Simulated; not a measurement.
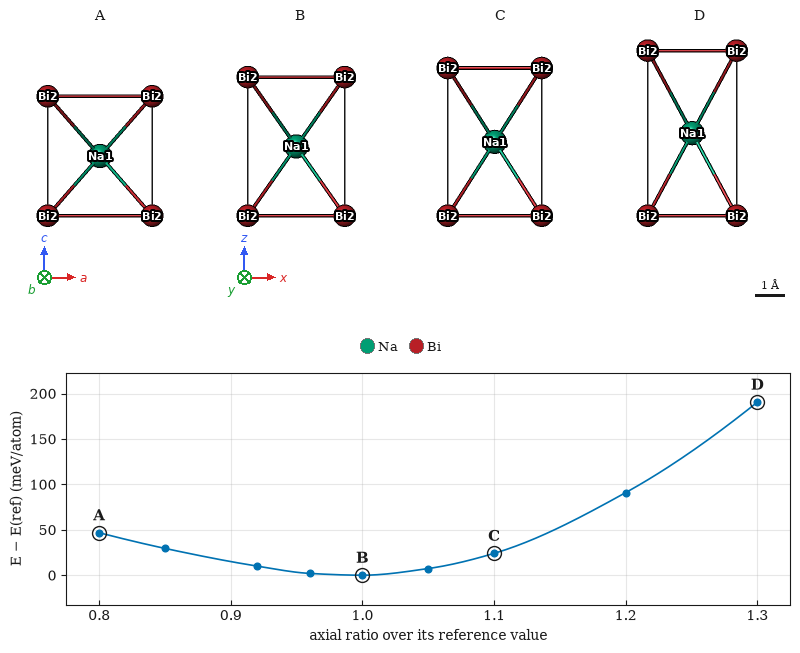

A scan of crystalline NaBi (P4/mmm): the ratio of the cell's length along z to its lengths across, counted as 1 for the reference, is changed at fixed volume (a c/a path), with the atoms kept at their fractional coordinates. x, y and z are the Cartesian axes of the input. The lettered frames are marked on the plot. The picture is a ball-and-stick view of the cell of the calculation, seen along the b axis.

All numbers below come from an electronic-structure code, DFT PBE, scalar-relativistic, plane waves, PAW. (plane-wave cutoff 420 eV; k-point mesh 8 × 8 × 6; occupations gaussian; smearing width 0.15 eV; no spin polarisation). Energies (free energies at the smearing named) are counted from the cell as listed in its source, which wasn't relaxed.

Read off the main features of the energy profile.

Of the computed points the lowest is at the relative ratio 1.00, 0.0 meV/atom. The end points stand at 46.7 meV/atom (0.80) and 190.5 meV/atom (1.30). The unrelaxed reference is under a pressure of 0.9 GPa. The distortion keeps the space group P4/mmm. At the relative ratio 1.30 the cell of the drawing goes a 3.405 → 3.120 Å, b 3.405 → 3.120 Å, c 4.867 → 5.797 Å.

The computed points:

```tsv
axial ratio over its reference value	E − E(ref) (meV/atom)
0.80	46.7
0.85	29.5
0.92	10.0
0.96	2.0
1.00	0.0
1.05	7.4
1.10	24.0
1.20	91.0
1.30	190.5
```

Cost: 9 of the runs behind this (PBE single point; inputs of 2 atoms) took 4.7 to 6.5 s of wall time each (median 5.1 s), on one thread of Arm Neoverse N1. Launch command: `dft run input.yaml --threads 1 --pin off --max-ram 1536MiB --backend cpu --events-out ev --progress --plain --runs-dir out`. The hosts were shared with other jobs. The program was a development build.
